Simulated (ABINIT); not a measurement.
# Run report: SnSe$_{2}$, geometry relaxation (part 3 of 3)

Continued. System: SnSe$_{2}$ (3 atoms in the cell). Method: Kohn-Sham DFT of a periodic cell, LDA, PseudoDojo NC SR LDA v0.4.1 standard (ABINIT 10.8.3); cutoff 1170.09 eV, 6×6×4 k-mesh, fermi-dirac of 0.05 eV. The structure derives from an entry of the Crystallography Open Database. The run did not end well.

Geometry of the input (Å; fractional positions):
```
3.8110  0.0000  0.0000
-1.9055  3.3004  0.0000
0.0000  0.0000  6.1360
Sn 0.0000  0.0000  0.0000
Se 0.6667  0.3333  0.7510
Se 0.3333  0.6667  0.2490
```

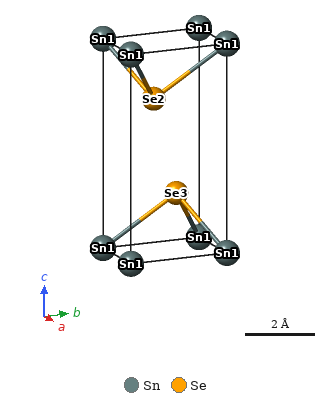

The geometry at step 3 of the log (ball-and-stick view of the cell of the calculation, seen slightly off an axis; atoms are numbered from 1 in the order of the input).

What the program printed, continued:
```
 Cartesian coordinates (xcart) [bohr]
  5.35211093534015E-27  7.93852767612614E-27 -3.57170082687155E-18
  3.58115919565715E+00  2.06758322566071E+00  8.67774260182430E+00
  2.10030630567881E-16  4.13516645132143E+00  2.99554163770750E+00
 Reduced coordinates (xred)
  1.38717960906166E-27  1.27984008537138E-27 -3.05972231428746E-19
  6.66666666666667E-01  3.33333333333333E-01  7.43384845580728E-01
  3.33333333333333E-01  6.66666666666667E-01  2.56615154419271E-01
 Cartesian forces (fcart) [Ha/bohr]; max,rms= 1.52403E-04 7.18436E-05 (free atoms)
  3.00756830516749E-28  4.05164753131468E-28 -0.00000000000000E+00
  1.20302732206699E-27 -4.63045432150249E-28  1.52403280617810E-04
 -1.50378415258374E-27  5.78806790187812E-29 -1.52403280617810E-04
 Gradient of E wrt nuclear positions in reduced coordinates (gred)
 -2.15411617852351E-27 -1.43607745234901E-27 -0.00000000000000E+00
 -8.61646471409404E-27  7.18038726174503E-27 -1.77904681368883E-03
  1.07705808926175E-26 -5.74430980939603E-27  1.77904681368883E-03
 Scale of Primitive Cell (acell) [bohr]
  7.16231839131431E+00  7.16231839141083E+00  1.16732842395318E+01
 Real space primitive translations (rprimd) [bohr]
  7.16231839131431E+00  0.00000000000000E+00  0.00000000000000E+00
 -3.58115919565715E+00  6.20274967698214E+00  0.00000000000000E+00
  0.00000000000000E+00  0.00000000000000E+00  1.16732842395318E+01
 Unitary Cell Volume (ucvol) [Bohr^3]=  5.18598120437979E+02
 Angles (23,13,12)= [degrees]
  9.00000000000000E+01  9.00000000000000E+01  1.19999999999554E+02
 Lengths [Bohr]
  7.16231839131431E+00  7.16231839141083E+00  1.16732842395318E+01
 Stress tensor in cartesian coordinates (strten) [Ha/bohr^3]
  5.25370790272622E-06  0.00000000000000E+00  0.00000000000000E+00
  0.00000000000000E+00  5.25370735403839E-06  0.00000000000000E+00
  0.00000000000000E+00  0.00000000000000E+00  3.86936441789543E-05
 Total energy (etotal) [Ha]= -3.20976138227659E+02

 Difference of energy with previous step (new-old):
           Absolute (Ha)=-1.80145E-04
           Relative     =-5.61241E-07

--- Iteration: ( 6/50) Internal Cycle: (1/1)
--------------------------------------------------------------------------------

---SELF-CONSISTENT-FIELD CONVERGENCE--------------------------------------------

--- !BeginCycle
iteration_state: {dtset: 1, itime: 6, icycle: 1, }
solver: {iscf: 7, nstep: 80, nline: 4, wfoptalg: 0, }
tolerances: {tolvrs: 1.00E-12, }
...

     iter   Etot(hartree)      deltaE(h)  residm     vres2
 ETOT  1  -320.97250787339    -3.210E+02 2.336E-02 4.850E+01
 ETOT  2  -320.97545190136    -2.944E-03 1.264E-04 2.081E+01
 ETOT  3  -320.97615757765    -7.057E-04 1.412E-05 6.222E-01
 ETOT  4  -320.97617749893    -1.992E-05 3.601E-06 1.413E-01
 ETOT  5  -320.97618116678    -3.668E-06 1.175E-06 2.060E-03
 ETOT  6  -320.97618137661    -2.098E-07 2.151E-07 1.567E-04
 ETOT  7  -320.97618138367    -7.064E-09 1.322E-07 5.337E-06
 ETOT  8  -320.97618138414    -4.704E-10 1.614E-08 1.869E-07
 ETOT  9  -320.97618138416    -1.546E-11 1.390E-08 1.042E-08
 ETOT 10  -320.97618138413     2.524E-11 2.319E-09 2.308E-10
 ETOT 11  -320.97618138414    -1.427E-11 1.575E-09 1.885E-11
 ETOT 12  -320.97618138413     1.063E-11 3.798E-10 2.834E-13

 At SCF step   12       vres2   =  2.83E-13 < tolvrs=  1.00E-12 =>converged.

 Cartesian components of stress tensor (hartree/bohr^3)
  sigma(1 1)= -8.00811692E-06  sigma(3 2)=  0.00000000E+00
  sigma(2 2)= -8.00811748E-06  sigma(3 1)=  0.00000000E+00
  sigma(3 3)=  3.16444682E-05  sigma(2 1)=  0.00000000E+00

--- !ResultsGS
iteration_state: {dtset: 1, itime: 6, icycle: 1, }
comment   : Summary of ground state results
lattice_vectors:
- [  7.1458765,   0.0000000,   0.0000000, ]
- [ -3.5729383,   6.1885106,   0.0000000, ]
- [  0.0000000,   0.0000000,  11.6439183, ]
lattice_lengths: [   7.14588,    7.14588,   11.64392, ]
lattice_angles: [ 90.000,  90.000, 120.000, ] # degrees, (23, 13, 12)
lattice_volume:   5.1492123E+02
convergence: {deltae:  1.063E-11, res2:  2.834E-13, residm:  3.798E-10, diffor: null, }
etotal    :  -3.20976181E+02
entropy   :   0.00000000E+00
fermie    :   1.49707301E-01
cartesian_stress_tensor: # hartree/bohr^3
- [ -8.00811692E-06,   0.00000000E+00,   0.00000000E+00, ]
- [  0.00000000E+00,  -8.00811748E-06,   0.00000000E+00, ]
- [  0.00000000E+00,   0.00000000E+00,   3.16444682E-05, ]
pressure_GPa:  -1.5327E-01
xred      :
- [  1.6299E-27,   1.5396E-27,  -2.8832E-19, Sn]
- [  6.6667E-01,   3.3333E-01,   7.4264E-01, Se]
- [  3.3333E-01,   6.6667E-01,   2.5736E-01, Se]
cartesian_forces: # hartree/bohr
- [ -0.00000000E+00,   4.64110849E-28,  -0.00000000E+00, ]
- [  6.02897677E-28,   4.64110849E-28,  -2.12947364E-04, ]
- [ -6.02897677E-28,  -9.28221697E-28,   2.12947364E-04, ]
force_length_stats: {min:   4.64110849E-28, max:   2.12947364E-04, mean:   1.41964909E-04, }
...

 Integrated electronic density in atomic spheres:
 ------------------------------------------------
 Atom  Sphere_radius  Integrated_density
    1        2.00000         10.49503921
    2        2.00000         13.23213132
    3        2.00000         13.23213132

---OUTPUT-----------------------------------------------------------------------

 Cartesian coordinates (xcart) [bohr]
  6.14631419292680E-27  9.52813197828500E-27 -3.35714575220340E-18
  3.57293825966957E+00  2.06283686605521E+00  8.64722970847892E+00
  6.32178369401776E-17  4.12567373211041E+00  2.99668863335457E+00
 Reduced coordinates (xred)
  1.62994472740235E-27  1.53964864843397E-27 -2.88317527970123E-19
  6.66666666666667E-01  3.33333333333333E-01  7.42639157594547E-01
  3.33333333333333E-01  6.66666666666667E-01  2.57360842405452E-01
 Cartesian forces (fcart) [Ha/bohr]; max,rms= 2.12947E-04 1.00384E-04 (free atoms)
 -0.00000000000000E+00  4.64110848505191E-28 -0.00000000000000E+00
  6.02897677477003E-28  4.64110848505191E-28 -2.12947364019834E-04
 -6.02897677477003E-28 -9.28221697010382E-28  2.12947364019834E-04
 Gradient of E wrt nuclear positions in reduced coordinates (gred)
 -0.00000000000000E+00 -2.87215490469801E-27 -0.00000000000000E+00
 -4.30823235704702E-27 -7.18038726174504E-28  2.47954171775564E-03
  4.30823235704702E-27  3.59019363087252E-27 -2.47954171775564E-03
 Scale of Primitive Cell (acell) [bohr]
  7.14587651933914E+00  7.14587651943544E+00  1.16439183418335E+01
 Real space primitive translations (rprimd) [bohr]
  7.14587651933914E+00  0.00000000000000E+00  0.00000000000000E+00
 -3.57293825966957E+00  6.18851059816562E+00  0.00000000000000E+00
  0.00000000000000E+00  0.00000000000000E+00  1.16439183418335E+01
 Unitary Cell Volume (ucvol) [Bohr^3]=  5.14921229366733E+02
 Angles (23,13,12)= [degrees]
  9.00000000000000E+01  9.00000000000000E+01  1.19999999999554E+02
 Lengths [Bohr]
  7.14587651933914E+00  7.14587651943544E+00  1.16439183418335E+01
 Stress tensor in cartesian coordinates (strten) [Ha/bohr^3]
 -8.00811692180242E-06  0.00000000000000E+00  0.00000000000000E+00
  0.00000000000000E+00 -8.00811747788191E-06  0.00000000000000E+00
  0.00000000000000E+00  0.00000000000000E+00  3.16444681846273E-05
 Total energy (etotal) [Ha]= -3.20976181384134E+02

 Difference of energy with previous step (new-old):
           Absolute (Ha)=-4.31565E-05
           Relative     =-1.34454E-07

--- Iteration: ( 7/50) Internal Cycle: (1/1)
--------------------------------------------------------------------------------

---SELF-CONSISTENT-FIELD CONVERGENCE--------------------------------------------

--- !BeginCycle
iteration_state: {dtset: 1, itime: 7, icycle: 1, }
solver: {iscf: 7, nstep: 80, nline: 4, wfoptalg: 0, }
tolerances: {tolvrs: 1.00E-12, }
...

     iter   Etot(hartree)      deltaE(h)  residm     vres2
 ETOT  1  -320.97390177130    -3.210E+02 5.566E+00 3.376E+01
 ETOT  2  -320.97582017166    -1.918E-03 6.810E-05 1.136E+01
 ETOT  3  -320.97619983502    -3.797E-04 7.686E-06 3.768E-01
 ETOT  4  -320.97621225027    -1.242E-05 2.111E-06 7.771E-02
 ETOT  5  -320.97621412392    -1.874E-06 7.992E-07 9.434E-04
 ETOT  6  -320.97621422790    -1.040E-07 1.207E-07 1.008E-04
 ETOT  7  -320.97621423289    -4.995E-09 8.416E-08 3.015E-06
 ETOT  8  -320.97621423319    -3.023E-10 1.126E-08 1.127E-07
 ETOT  9  -320.97621423318     1.580E-11 8.937E-09 7.565E-09
 ETOT 10  -320.97621423318    -2.842E-12 1.306E-09 1.548E-10
 ETOT 11  -320.97621423319    -1.370E-11 1.007E-09 1.247E-11
 ETOT 12  -320.97621423317     2.331E-11 1.849E-10 1.866E-13

 At SCF step   12       vres2   =  1.87E-13 < tolvrs=  1.00E-12 =>converged.

 Cartesian components of stress tensor (hartree/bohr^3)
  sigma(1 1)= -1.86021207E-05  sigma(3 2)=  0.00000000E+00
  sigma(2 2)= -1.86021213E-05  sigma(3 1)=  0.00000000E+00
  sigma(3 3)=  2.04942566E-05  sigma(2 1)=  0.00000000E+00

--- !ResultsGS
iteration_state: {dtset: 1, itime: 7, icycle: 1, }
comment   : Summary of ground state results
lattice_vectors:
- [  7.1367487,   0.0000000,   0.0000000, ]
- [ -3.5683743,   6.1806057,   0.0000000, ]
- [  0.0000000,   0.0000000,  11.6054563, ]
lattice_lengths: [   7.13675,    7.13675,   11.60546, ]
lattice_angles: [ 90.000,  90.000, 120.000, ] # degrees, (23, 13, 12)
lattice_volume:   5.1191005E+02
convergence: {deltae:  2.331E-11, res2:  1.866E-13, residm:  1.849E-10, diffor: null, }
etotal    :  -3.20976214E+02
entropy   :   0.00000000E+00
fermie    :   1.52147989E-01
cartesian_stress_tensor: # hartree/bohr^3
- [ -1.86021207E-05,   0.00000000E+00,   0.00000000E+00, ]
- [  0.00000000E+00,  -1.86021213E-05,   0.00000000E+00, ]
- [  0.00000000E+00,   0.00000000E+00,   2.04942566E-05, ]
pressure_GPa:   1.6387E-01
xred      :
- [  1.8119E-27,   1.8111E-27,  -2.6485E-19, Sn]
- [  6.6667E-01,   3.3333E-01,   7.4220E-01, Se]
- [  3.3333E-01,   6.6667E-01,   2.5780E-01, Se]
cartesian_forces: # hartree/bohr
- [ -5.03057315E-28,   1.74264166E-28,  -0.00000000E+00, ]
- [  1.00611463E-28,  -1.21984916E-27,  -9.44901982E-04, ]
- [  4.02445852E-28,   1.04558500E-27,   9.44901982E-04, ]
force_length_stats: {min:   5.32385821E-28, max:   9.44901982E-04, mean:   6.29934655E-04, }
...

 Integrated electronic density in atomic spheres:
 ------------------------------------------------
 Atom  Sphere_radius  Integrated_density
    1        2.00000         10.50421732
    2        2.00000         13.23633783
    3        2.00000         13.23633783

---OUTPUT-----------------------------------------------------------------------

 Cartesian coordinates (xcart) [bohr]
  6.46827943999260E-27  1.11938233613344E-26 -3.07368376468149E-18
  3.56837433898300E+00  2.06020188521821E+00  8.61357666699385E+00
  5.07982642767413E-16  4.12040377043641E+00  2.99187960655095E+00
 Reduced coordinates (xred)
  1.81189459714720E-27  1.81112078410847E-27 -2.64848162125956E-19
  6.66666666666667E-01  3.33333333333333E-01  7.42200604954147E-01
  3.33333333333333E-01  6.66666666666667E-01  2.57799395045853E-01
 Cartesian forces (fcart) [Ha/bohr]; max,rms= 9.44902E-04 4.45431E-04 (free atoms)
 -5.03057315435092E-28  1.74264165887425E-28 -0.00000000000000E+00
  1.00611463087018E-28 -1.21984916121198E-27 -9.44901982428700E-04
  4.02445852348074E-28  1.04558499532455E-27  9.44901982428700E-04
 Gradient of E wrt nuclear positions in reduced coordinates (gred)
  3.59019363087252E-27 -2.87215490469801E-27 -0.00000000000000E+00
 -7.18038726174503E-28  7.89842598791954E-27  1.09660186398621E-02
 -2.87215490469801E-27 -5.02627108322152E-27 -1.09660186398621E-02
 Scale of Primitive Cell (acell) [bohr]
  7.13674867796600E+00  7.13674867806218E+00  1.16054562735448E+01
 Real space primitive translations (rprimd) [bohr]
  7.13674867796600E+00  0.00000000000000E+00  0.00000000000000E+00
 -3.56837433898300E+00  6.18060565565462E+00  0.00000000000000E+00
  0.00000000000000E+00  0.00000000000000E+00  1.16054562735448E+01
 Unitary Cell Volume (ucvol) [Bohr^3]=  5.11910052319308E+02
 Angles (23,13,12)= [degrees]
  9.00000000000000E+01  9.00000000000000E+01  1.19999999999554E+02
 Lengths [Bohr]
  7.13674867796600E+00  7.13674867806218E+00  1.16054562735448E+01
 Stress tensor in cartesian coordinates (strten) [Ha/bohr^3]
 -1.86021207024580E-05  0.00000000000000E+00  0.00000000000000E+00
  0.00000000000000E+00 -1.86021212647131E-05  0.00000000000000E+00
  0.00000000000000E+00  0.00000000000000E+00  2.04942566265250E-05
 Total energy (etotal) [Ha]= -3.20976214233171E+02

 Difference of energy with previous step (new-old):
           Absolute (Ha)=-3.28490E-05
           Relative     =-1.02341E-07

--- Iteration: ( 8/50) Internal Cycle: (1/1)
--------------------------------------------------------------------------------

---SELF-CONSISTENT-FIELD CONVERGENCE--------------------------------------------

--- !BeginCycle
iteration_state: {dtset: 1, itime: 8, icycle: 1, }
solver: {iscf: 7, nstep: 80, nline: 4, wfoptalg: 0, }
tolerances: {tolvrs: 1.00E-12, }
...

     iter   Etot(hartree)      deltaE(h)  residm     vres2
 ETOT  1  -320.97401899525    -3.210E+02 4.315E-03 2.425E+01
```

Trajectory as extended XYZ (Å, eV, eV/Å), 7 frames, from step=0 to step=6:
```
3
Lattice="3.8110 0.0000 0.0000 -1.9055 3.3004 0.0000 0.0000 0.0000 6.1360" Properties=species:S:1:pos:R:3:forces:R:3 step=0 energy=-8734.18280
Sn    0.0000    0.0000    0.0000    0.0000   0.0000   0.0000
Se    1.9055    1.1001    4.6081    0.0000   0.0000  -0.4859
Se    0.0000    2.2003    1.5279    0.0000   0.0000   0.4859
3
Lattice="3.8129 0.0000 0.0000 -1.9064 3.3020 0.0000 0.0000 0.0000 6.1480" Properties=species:S:1:pos:R:3:forces:R:3 step=1 energy=-8734.18892
Sn    0.0000    0.0000    0.0000    0.0000   0.0000   0.0000
Se    1.9064    1.1007    4.6121    0.0000   0.0000  -0.3998
Se    0.0000    2.2014    1.5359    0.0000   0.0000   0.3998
3
Lattice="3.8159 0.0000 0.0000 -1.9080 3.3047 0.0000 0.0000 0.0000 6.1884" Properties=species:S:1:pos:R:3:forces:R:3 step=2 energy=-8734.19965
Sn    0.0000    0.0000    0.0000    0.0000   0.0000   0.0000
Se    1.9080    1.1016    4.6228    0.0000   0.0000  -0.1018
Se    0.0000    2.2031    1.5656    0.0000   0.0000   0.1018
3
Lattice="3.8131 0.0000 0.0000 -1.9066 3.3022 0.0000 0.0000 0.0000 6.1893" Properties=species:S:1:pos:R:3:forces:R:3 step=3 energy=-8734.20077
Sn    0.0000    0.0000    0.0000    0.0000   0.0000   0.0000
Se    1.9066    1.1007    4.6200    0.0000   0.0000  -0.0756
Se    0.0000    2.2015    1.5693    0.0000   0.0000   0.0756
3
Lattice="3.7901 0.0000 0.0000 -1.8951 3.2824 0.0000 0.0000 0.0000 6.1772" Properties=species:S:1:pos:R:3:forces:R:3 step=4 energy=-8734.20567
Sn    0.0000    0.0000    0.0000    0.0000   0.0000   0.0000
Se    1.8951    1.0941    4.5921    0.0000   0.0000   0.0078
Se    0.0000    2.1882    1.5852    0.0000   0.0000  -0.0078
3
Lattice="3.7814 0.0000 0.0000 -1.8907 3.2748 0.0000 0.0000 0.0000 6.1617" Properties=species:S:1:pos:R:3:forces:R:3 step=5 energy=-8734.20685
Sn    0.0000    0.0000    0.0000    0.0000   0.0000   0.0000
Se    1.8907    1.0916    4.5759    0.0000   0.0000  -0.0109
Se    0.0000    2.1832    1.5858    0.0000   0.0000   0.0109
3
Lattice="3.7766 0.0000 0.0000 -1.8883 3.2706 0.0000 0.0000 0.0000 6.1413" Properties=species:S:1:pos:R:3:forces:R:3 step=6 energy=-8734.20774
Sn    0.0000    0.0000    0.0000    0.0000   0.0000   0.0000
Se    1.8883    1.0902    4.5581    0.0000   0.0000  -0.0486
Se    0.0000    2.1804    1.5832    0.0000   0.0000   0.0486
```

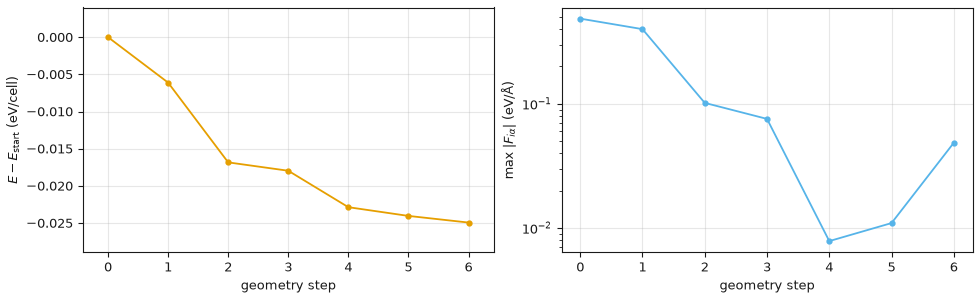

Progress of the relaxation, step by step (steps are counted from 0).

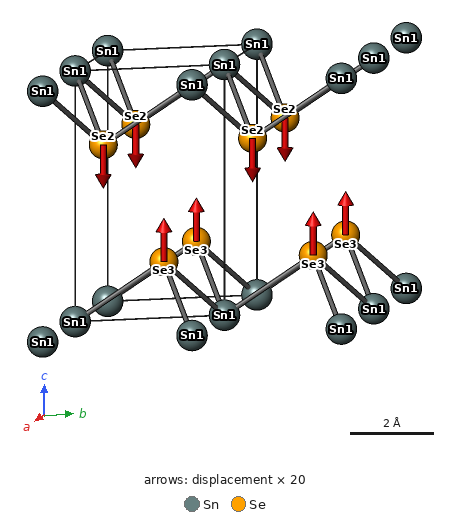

The starting structure with the displacements (without the part carried along by the change of the cell) as red arrows, magnified 20 times (ball-and-stick view of the cell of the calculation, repeated 2 × 2 × 1, seen slightly off an axis). The run was cut off at its time limit before it had confirmed the relaxation, so the last structure need not be the relaxed one. The largest moves relative to the cell, 0.054 Å, are those of Se2 and Se3. Sn stays in place. The drawn cell changes as follows: a = b 3.811 → 3.777 Å (−0.9 %), c 6.136 → 6.141 Å (+0.1 %); the volume changes by −1.7 %. Among the contacts that change: Sn1–Se2 2.679 → 2.695 Å. The space group stays P-3m1 (No. 164). After 6 geometry steps the energy has fallen by 24.9 meV per cell of the calculation. Largest force component: 0.49 eV/Å at the start, 0.049 eV/Å at the end. (Atoms are counted from 1 in the order of the input.)

What the run reported:

- outcome: stopped at the time limit
- space group (tolerance 0.01 Å): P-3m1 (164)
- electrons treated: 46
- free energy: −8734.2077 eV
- Fermi energy: 4.140 eV
- gap on the k-point mesh: 0.61 eV
- pressure: 0.16 GPa
- final volume: 75.86 Å³
- largest force (length of the vector) at the end: 0.049 eV/Å
- final cell: a = 3.777 Å, b = 3.777 Å, c = 6.141 Å, α = 90.00°, β = 90.00°, γ = 120.00°

Diagnosis:

The run was cut off by its time limit, so the output is incomplete.

Hardware used: one thread of Arm Neoverse V2. The host was shared with other jobs.
